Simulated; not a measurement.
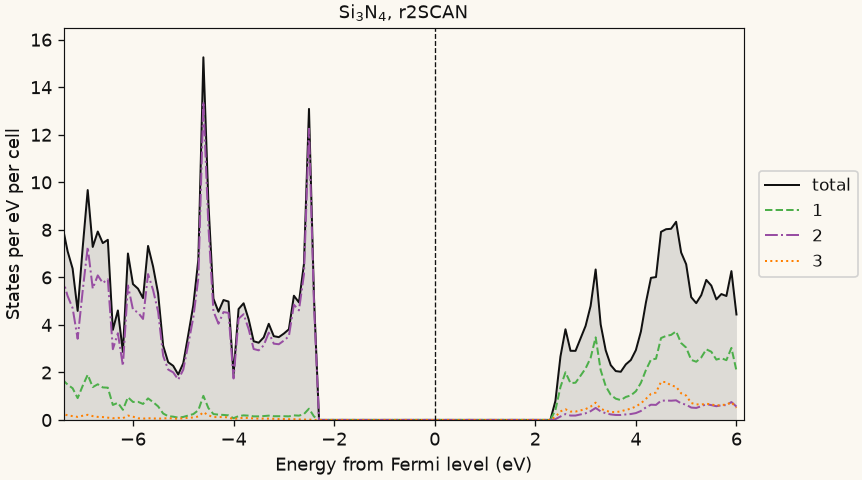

Density of states. Energies are counted from the Fermi level. The partial curves are projected on Löwdin-orthogonalised atomic shells.

System: Si3N4, space group I-43d (No. 220), 14 atoms in the cell.

Level of theory: DFT r2SCAN, scalar-relativistic, plane waves, PAW, no spin polarisation, 6×6×6 k mesh, 500 eV cutoff.

The numbered curves are projections. Which is which? The candidates: N 2p, N 2s, Si 3p.

Answer. 1 is Si 3p; 2 is N 2p; 3 is N 2s.

Metal or insulator, going by the density of states?

Answer. There is a gap; over the k points computed it is 4.74 eV.

Cost: the r2SCAN single point behind this (14 atoms in its input) took 50 s (wall time) on 4 threads of Intel Xeon at 2.5 GHz (Skylake/Cascade Lake), with a peak memory of 1.1 GiB. The host was shared, and the program was a development build.
